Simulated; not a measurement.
Al16P15 (charge +2): geometry relaxation (part 4 of 4)

Continued. System: Al16P15 (defect cell, 31 atoms in the cell, total charge +2). Method: DFT PBE, scalar-relativistic, plane waves, PAW, spin-polarised; cutoff 420 eV, 2×2×2 k-mesh, Gaussian smearing of 0.01 eV, collinear spins. The structure derives from a Materials Project entry. It belongs to a series of runs on one base structure; here: P vacancy (site c), charge +2, atoms relaxed at the host's cell.

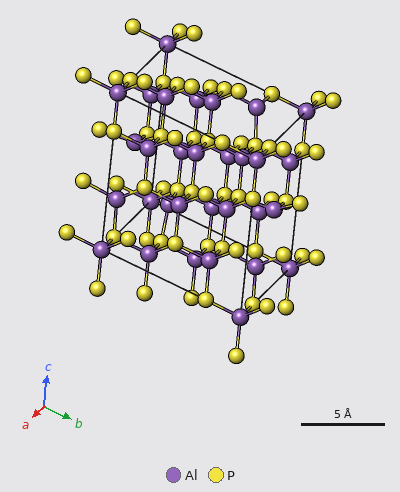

*The geometry at step 3 of the log (ball-and-stick view of the cell of the calculation, seen slightly off an axis; bonded neighbours outside the cell are drawn too).*

### File populations.tsv
```
# site	symbol	l	j	q_up	q_dn
# orbitals = lowdin
# n_electrons = 121.000000
# spilling = 0.007528
0	Al	0_3S	-	0.468369	0.446666
0	Al	1_3P	-	0.893581	0.712359
1	Al	0_3S	-	0.422489	0.420135
1	Al	1_3P	-	0.857323	0.853016
2	Al	0_3S	-	0.422489	0.420135
2	Al	1_3P	-	0.857323	0.853016
3	Al	0_3S	-	0.468369	0.446666
3	Al	1_3P	-	0.893581	0.712359
4	Al	0_3S	-	0.422489	0.420135
4	Al	1_3P	-	0.857323	0.853016
5	Al	0_3S	-	0.468369	0.446666
5	Al	1_3P	-	0.893581	0.712359
6	Al	0_3S	-	0.422489	0.420135
6	Al	1_3P	-	0.857323	0.853016
7	Al	0_3S	-	0.422489	0.420135
7	Al	1_3P	-	0.857323	0.853016
8	Al	0_3S	-	0.422489	0.420135
8	Al	1_3P	-	0.857323	0.853016
9	Al	0_3S	-	0.422489	0.420135
9	Al	1_3P	-	0.857323	0.853016
10	Al	0_3S	-	0.422489	0.420135
10	Al	1_3P	-	0.857323	0.853016
11	Al	0_3S	-	0.422489	0.420135
11	Al	1_3P	-	0.857323	0.853016
12	Al	0_3S	-	0.468369	0.446666
12	Al	1_3P	-	0.893581	0.712359
13	Al	0_3S	-	0.422489	0.420135
13	Al	1_3P	-	0.857323	0.853016
14	Al	0_3S	-	0.422489	0.420135
14	Al	1_3P	-	0.857323	0.853016
15	Al	0_3S	-	0.422489	0.420135
15	Al	1_3P	-	0.857323	0.853016
16	P	0_3S	-	0.669163	0.668880
16	P	1_3P	-	1.978214	1.974756
17	P	0_3S	-	0.666229	0.664326
17	P	1_3P	-	1.986857	1.975072
18	P	0_3S	-	0.669163	0.668880
18	P	1_3P	-	1.978214	1.974756
19	P	0_3S	-	0.669163	0.668880
19	P	1_3P	-	1.978214	1.974756
20	P	0_3S	-	0.669163	0.668880
20	P	1_3P	-	1.978214	1.974756
21	P	0_3S	-	0.669163	0.668880
21	P	1_3P	-	1.978214	1.974756
22	P	0_3S	-	0.666229	0.664326
22	P	1_3P	-	1.986857	1.975072
23	P	0_3S	-	0.669163	0.668880
23	P	1_3P	-	1.978214	1.974756
24	P	0_3S	-	0.669163	0.668880
24	P	1_3P	-	1.978214	1.974756
25	P	0_3S	-	0.666229	0.664326
25	P	1_3P	-	1.986857	1.975072
26	P	0_3S	-	0.669163	0.668880
26	P	1_3P	-	1.978214	1.974756
27	P	0_3S	-	0.669163	0.668880
27	P	1_3P	-	1.978214	1.974756
28	P	0_3S	-	0.669163	0.668880
28	P	1_3P	-	1.978214	1.974756
29	P	0_3S	-	0.669163	0.668880
29	P	1_3P	-	1.978214	1.974756
30	P	0_3S	-	0.669163	0.668880
30	P	1_3P	-	1.978214	1.974756
```

### Trajectory as extended XYZ (Å, eV, eV/Å), 5 frames, from step=1 to step=5
```
31
Lattice="-5.5073 5.5073 -5.5073 5.5073 -5.5073 -5.5073 -5.5073 -5.5073 5.5073" Properties=species:S:1:pos:R:3:forces:R:3 step=1 energy=-19961.54322
Al   -2.7768    0.0232   -2.7305    0.4881  -0.4881  -0.4881
Al   -2.7460   -2.7553    0.0077   -0.0253   0.0747  -0.0253
Al   -2.7553   -5.5150    2.7460    0.0747   0.0253   0.0253
Al   -5.4842    2.7305   -2.7305   -0.4881   0.4881  -0.4881
Al   -2.7460    2.7614   -5.5089   -0.0253  -0.0253   0.0747
Al   -5.4842    0.0232   -0.0232   -0.4881  -0.4881   0.4881
Al   -5.5058   -2.7460    2.7460   -0.0747  -0.0253   0.0253
Al    2.7614   -5.5150   -2.7521   -0.0253   0.0253  -0.0747
Al   -5.5058   -5.5150   -5.4997   -0.0747   0.0253  -0.0253
Al   -2.7553   -2.7460   -5.4997    0.0747  -0.0253  -0.0253
Al   -2.7460   -5.5058   -2.7614   -0.0253  -0.0747   0.0253
Al   -0.0077   -2.7460   -2.7521    0.0253  -0.0253  -0.0747
Al    2.7305   -2.7768   -5.5305    0.4881   0.4881   0.4881
Al   -0.0077   -5.5150   -0.0016    0.0253   0.0253   0.0747
Al   -5.5150   -2.7553   -2.7614    0.0253   0.0747   0.0253
Al   -0.0077    0.0016   -5.4997    0.0253  -0.0747  -0.0253
P    -4.1183   -1.3557    1.3557    0.1044   0.1021  -0.1021
P    -4.1305   -4.1305    4.1305    0.0000   0.0000   0.0000
P    -1.3557   -1.3980   -6.8720    0.1021  -0.1021   0.1044
P    -4.1183    4.1093   -4.1093    0.1044  -0.1021   0.1021
P    -1.3557   -4.1183   -4.1517    0.1021   0.1044  -0.1021
P    -1.3980   -6.9054   -1.3890   -0.1021  -0.1021  -0.1044
P     1.3768   -4.1305   -1.3768    0.0000   0.0000   0.0000
P     4.1093   -4.1427   -4.1517   -0.1021  -0.1044  -0.1021
P    -4.1427   -1.3557   -4.1093   -0.1044   0.1021   0.1021
P    -4.1305   -4.1305   -1.3768    0.0000   0.0000   0.0000
P    -1.3980   -1.3557   -1.3646   -0.1021   0.1021   0.1044
P     1.3646   -1.3980   -4.1517   -0.1044  -0.1021  -0.1021
P    -1.3557   -4.1427    1.3980    0.1021  -0.1044   0.1021
P    -6.8630   -1.3557   -1.3890    0.1021   0.1021  -0.1044
P    -1.3980    1.3890   -4.1093   -0.1021   0.1044   0.1021
31
Lattice="-5.5073 5.5073 -5.5073 5.5073 -5.5073 -5.5073 -5.5073 -5.5073 5.5073" Properties=species:S:1:pos:R:3:forces:R:3 step=2 energy=-19961.95557
Al   -2.6666   -0.0871   -2.8407    0.1931  -0.1931  -0.1931
Al   -2.7508   -2.7576    0.0029   -0.0933  -0.1009  -0.0933
Al   -2.7576   -5.5102    2.7508   -0.1009   0.0933   0.0933
Al   -5.5944    2.8407   -2.8407   -0.1931   0.1931  -0.1931
Al   -2.7508    2.7566   -5.5112   -0.0933  -0.0933  -0.1009
Al   -5.5944   -0.0871    0.0871   -0.1931  -0.1931   0.1931
Al   -5.5034   -2.7508    2.7508    0.1009  -0.0933   0.0933
Al    2.7566   -5.5102   -2.7498   -0.0933   0.0933   0.1009
Al   -5.5034   -5.5102   -5.5044    0.1009   0.0933  -0.0933
Al   -2.7576   -2.7508   -5.5044   -0.1009  -0.0933  -0.0933
Al   -2.7508   -5.5034   -2.7566   -0.0933   0.1009   0.0933
Al   -0.0029   -2.7508   -2.7498    0.0933  -0.0933   0.1009
Al    2.8407   -2.6666   -5.4203    0.1931   0.1931   0.1931
Al   -0.0029   -5.5102   -0.0039    0.0933   0.0933  -0.1009
Al   -5.5102   -2.7576   -2.7566    0.0933  -0.1009   0.0933
Al   -0.0029    0.0039   -5.5044    0.0933   0.1009  -0.0933
P    -4.0990   -1.3779    1.3779   -0.0668   0.1037  -0.1037
P    -4.1305   -4.1305    4.1305    0.0000   0.0000   0.0000
P    -1.3779   -1.3758   -6.8527    0.1037  -0.1037  -0.0668
P    -4.0990    4.1315   -4.1315   -0.0668  -0.1037   0.1037
P    -1.3779   -4.0990   -4.1295    0.1037  -0.0668  -0.1037
P    -1.3758   -6.8831   -1.4083   -0.1037  -0.1037   0.0668
P     1.3768   -4.1305   -1.3768    0.0000   0.0000   0.0000
P     4.1315   -4.1620   -4.1295   -0.1037   0.0668  -0.1037
P    -4.1620   -1.3779   -4.1315    0.0668   0.1037   0.1037
P    -4.1305   -4.1305   -1.3768    0.0000   0.0000   0.0000
P    -1.3758   -1.3779   -1.3454   -0.1037   0.1037  -0.0668
P     1.3454   -1.3758   -4.1295    0.0668  -0.1037  -0.1037
P    -1.3779   -4.1620    1.3758    0.1037   0.0668   0.1037
P    -6.8852   -1.3779   -1.4083    0.1037   0.1037   0.0668
P    -1.3758    1.4083   -4.1315   -0.1037  -0.0668   0.1037
31
Lattice="-5.5073 5.5073 -5.5073 5.5073 -5.5073 -5.5073 -5.5073 -5.5073 5.5073" Properties=species:S:1:pos:R:3:forces:R:3 step=3 energy=-19962.05063
Al   -2.6105   -0.1432   -2.8968    0.0507  -0.0507  -0.0507
Al   -2.7715   -2.7675   -0.0178    0.0758   0.1735   0.0758
Al   -2.7675   -5.4895    2.7715    0.1735  -0.0758  -0.0758
Al   -5.6505    2.8968   -2.8968   -0.0507   0.0507  -0.0507
Al   -2.7715    2.7358   -5.5211    0.0758   0.0758   0.1735
Al   -5.6505   -0.1432    0.1432   -0.0507  -0.0507   0.0507
Al   -5.4936   -2.7715    2.7715   -0.1735   0.0758  -0.0758
Al    2.7358   -5.4895   -2.7399    0.0758  -0.0758  -0.1735
Al   -5.4936   -5.4895   -5.5252   -0.1735  -0.0758   0.0758
Al   -2.7675   -2.7715   -5.5252    0.1735   0.0758   0.0758
Al   -2.7715   -5.4936   -2.7358    0.0758  -0.1735  -0.0758
Al    0.0178   -2.7715   -2.7399   -0.0758   0.0758  -0.1735
Al    2.8968   -2.6105   -5.3642    0.0507   0.0507   0.0507
Al    0.0178   -5.4895   -0.0138   -0.0758  -0.0758   0.1735
Al   -5.4895   -2.7675   -2.7358   -0.0758   0.1735  -0.0758
Al    0.0178    0.0138   -5.5252   -0.0758  -0.1735   0.0758
P    -4.1231   -1.3831    1.3831    0.2390  -0.0110   0.0110
P    -4.1305   -4.1305    4.1305    0.0000   0.0000   0.0000
P    -1.3831   -1.3706   -6.8768   -0.0110   0.0110   0.2390
P    -4.1231    4.1367   -4.1367    0.2390   0.0110  -0.0110
P    -1.3831   -4.1231   -4.1243   -0.0110   0.2390   0.0110
P    -1.3706   -6.8779   -1.3842    0.0110   0.0110  -0.2390
P     1.3768   -4.1305   -1.3768    0.0000   0.0000   0.0000
P     4.1367   -4.1379   -4.1243    0.0110  -0.2390   0.0110
P    -4.1379   -1.3831   -4.1367   -0.2390  -0.0110  -0.0110
P    -4.1305   -4.1305   -1.3768    0.0000   0.0000   0.0000
P    -1.3706   -1.3831   -1.3695    0.0110  -0.0110   0.2390
P     1.3695   -1.3706   -4.1243   -0.2390   0.0110   0.0110
P    -1.3831   -4.1379    1.3706   -0.0110  -0.2390  -0.0110
P    -6.8904   -1.3831   -1.3842   -0.0110  -0.0110  -0.2390
P    -1.3706    1.3842   -4.1367    0.0110   0.2390  -0.0110
31
Lattice="-5.5073 5.5073 -5.5073 5.5073 -5.5073 -5.5073 -5.5073 -5.5073 5.5073" Properties=species:S:1:pos:R:3:forces:R:3 step=4 energy=-19962.09458
Al   -2.5969   -0.1567   -2.9104    0.0017  -0.0017  -0.0017
Al   -2.7617   -2.7712   -0.0081    0.0059   0.0066   0.0059
Al   -2.7712   -5.4993    2.7617    0.0066  -0.0059  -0.0059
Al   -5.6641    2.9104   -2.9104   -0.0017   0.0017  -0.0017
Al   -2.7617    2.7456   -5.5249    0.0059   0.0059   0.0066
Al   -5.6641   -0.1567    0.1567   -0.0017  -0.0017   0.0017
Al   -5.4898   -2.7617    2.7617   -0.0066   0.0059  -0.0059
Al    2.7456   -5.4993   -2.7361    0.0059  -0.0059  -0.0066
Al   -5.4898   -5.4993   -5.5154   -0.0066  -0.0059   0.0059
Al   -2.7712   -2.7617   -5.5154    0.0066   0.0059   0.0059
Al   -2.7617   -5.4898   -2.7456    0.0059  -0.0066  -0.0059
Al    0.0081   -2.7617   -2.7361   -0.0059   0.0059  -0.0066
Al    2.9104   -2.5969   -5.3506    0.0017   0.0017   0.0017
Al    0.0081   -5.4993   -0.0175   -0.0059  -0.0059   0.0066
Al   -5.4993   -2.7712   -2.7456   -0.0059   0.0066  -0.0059
Al    0.0081    0.0175   -5.5154   -0.0059  -0.0066   0.0059
P    -4.0980   -1.3811    1.3811   -0.0092  -0.0141   0.0141
P    -4.1305   -4.1305    4.1305    0.0000   0.0000   0.0000
P    -1.3811   -1.3725   -6.8517   -0.0141   0.0141  -0.0092
P    -4.0980    4.1348   -4.1348   -0.0092   0.0141  -0.0141
P    -1.3811   -4.0980   -4.1262   -0.0141  -0.0092   0.0141
P    -1.3725   -6.8799   -1.4093    0.0141   0.0141   0.0092
P     1.3768   -4.1305   -1.3768    0.0000   0.0000   0.0000
P     4.1348   -4.1630   -4.1262    0.0141   0.0092   0.0141
P    -4.1630   -1.3811   -4.1348    0.0092  -0.0141  -0.0141
P    -4.1305   -4.1305   -1.3768    0.0000   0.0000   0.0000
P    -1.3725   -1.3811   -1.3444    0.0141  -0.0141  -0.0092
P     1.3444   -1.3725   -4.1262    0.0092   0.0141   0.0141
P    -1.3811   -4.1630    1.3725   -0.0141   0.0092  -0.0141
P    -6.8885   -1.3811   -1.4093   -0.0141  -0.0141   0.0092
P    -1.3725    1.4093   -4.1348    0.0141  -0.0092  -0.0141
31
Lattice="-5.5073 5.5073 -5.5073 5.5073 -5.5073 -5.5073 -5.5073 -5.5073 5.5073" Properties=species:S:1:pos:R:3:forces:R:3 step=5 energy=-19962.09458
Al   -2.5969   -0.1567   -2.9104    0.0017  -0.0017  -0.0017
Al   -2.7617   -2.7712   -0.0081    0.0059   0.0066   0.0059
Al   -2.7712   -5.4993    2.7617    0.0066  -0.0059  -0.0059
Al   -5.6641    2.9104   -2.9104   -0.0017   0.0017  -0.0017
Al   -2.7617    2.7456   -5.5249    0.0059   0.0059   0.0066
Al   -5.6641   -0.1567    0.1567   -0.0017  -0.0017   0.0017
Al   -5.4898   -2.7617    2.7617   -0.0066   0.0059  -0.0059
Al    2.7456   -5.4993   -2.7361    0.0059  -0.0059  -0.0066
Al   -5.4898   -5.4993   -5.5154   -0.0066  -0.0059   0.0059
Al   -2.7712   -2.7617   -5.5154    0.0066   0.0059   0.0059
Al   -2.7617   -5.4898   -2.7456    0.0059  -0.0066  -0.0059
Al    0.0081   -2.7617   -2.7361   -0.0059   0.0059  -0.0066
Al    2.9104   -2.5969   -5.3506    0.0017   0.0017   0.0017
Al    0.0081   -5.4993   -0.0175   -0.0059  -0.0059   0.0066
Al   -5.4993   -2.7712   -2.7456   -0.0059   0.0066  -0.0059
Al    0.0081    0.0175   -5.5154   -0.0059  -0.0066   0.0059
P    -4.0980   -1.3811    1.3811   -0.0092  -0.0141   0.0141
P    -4.1305   -4.1305    4.1305    0.0000   0.0000   0.0000
P    -1.3811   -1.3725   -6.8517   -0.0141   0.0141  -0.0092
P    -4.0980    4.1348   -4.1348   -0.0092   0.0141  -0.0141
P    -1.3811   -4.0980   -4.1262   -0.0141  -0.0092   0.0141
P    -1.3725   -6.8799   -1.4093    0.0141   0.0141   0.0092
P     1.3768   -4.1305   -1.3768    0.0000   0.0000   0.0000
P     4.1348   -4.1630   -4.1262    0.0141   0.0092   0.0141
P    -4.1630   -1.3811   -4.1348    0.0092  -0.0141  -0.0141
P    -4.1305   -4.1305   -1.3768    0.0000   0.0000   0.0000
P    -1.3725   -1.3811   -1.3444    0.0141  -0.0141  -0.0092
P     1.3444   -1.3725   -4.1262    0.0092   0.0141   0.0141
P    -1.3811   -4.1630    1.3725   -0.0141   0.0092  -0.0141
P    -6.8885   -1.3811   -1.4093   -0.0141  -0.0141   0.0092
P    -1.3725    1.4093   -4.1348    0.0141  -0.0092  -0.0141
```

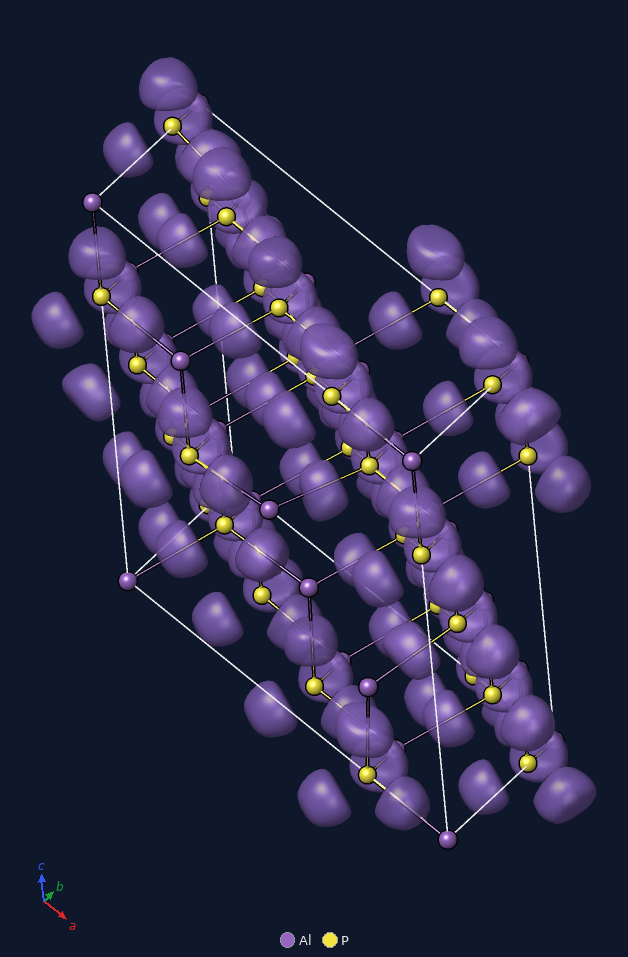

*Isosurface of the ELF at 0.85 (purple), seen slightly off an axis. Only the valence region is drawn (cores and ρ < 0.01 e/Å³ removed). Sticks mark near contacts. The outline is the calculation cell.*

Values along some short contacts: Al–P (2.33 Å): the ELF peaks at about 0.95 between the atoms, which marks a shared electron pair. Al–P (2.38 Å): the ELF peaks at about 0.95 between the atoms (a covalent bond). In a PAW calculation such maps are meaningful between the atoms, not at the nuclei.

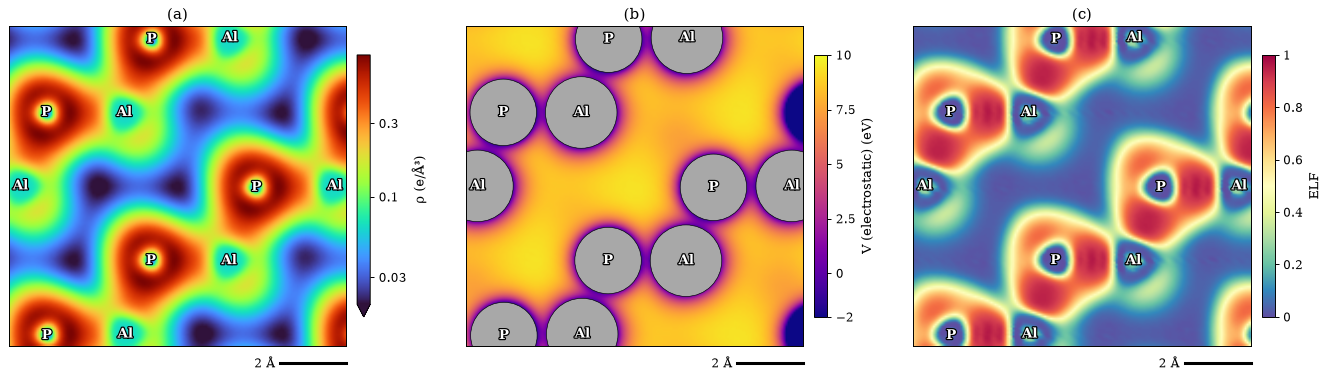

*(a) valence electron density; (b) electrostatic potential energy of an electron; (c) electron localisation function on the (101̄) plane of the calculation cell. Grey discs, where drawn, cover atomic cores.*

The plane passes through Al and P nuclei. Al–P (2.38 Å): the density is about 0.51 e/Å³ at the midpoint; the ELF peaks at about 0.95 between the atoms (localised, shared-pair bonding). Away from the nuclei the density in this plane falls to 0.02 e/Å³ at its lowest. Outside the cores the potential energy rises away from the atoms and is highest about 2.2 Å from the nearest atoms; outside the discs it spans about 10 eV, and its zero is arbitrary.

### Key numbers

| quantity | value |
| --- | --- |
| outcome | converged |
| electrons treated | 121 |
| free energy | −19962.0946 eV |
| Fermi energy | 5.251 eV |
| gap on the k-point mesh | 0.33 eV |
| net moment of the cell | 1.00 μB |
| integrated absolute moment | 1.06 μB |
| final volume | 668.17 Å³ |
| largest force (length of the vector) at the end | 0.022 eV/Å |
| hardware | 4 threads of Arm Neoverse V1, 24 GiB of memory available, shared host |
| wall time | 2.7 min (CPU time 11 min) |
| peak memory | 1.5 GiB |

### Remarks

Warnings of the run: the magnetisation did not meet its threshold.
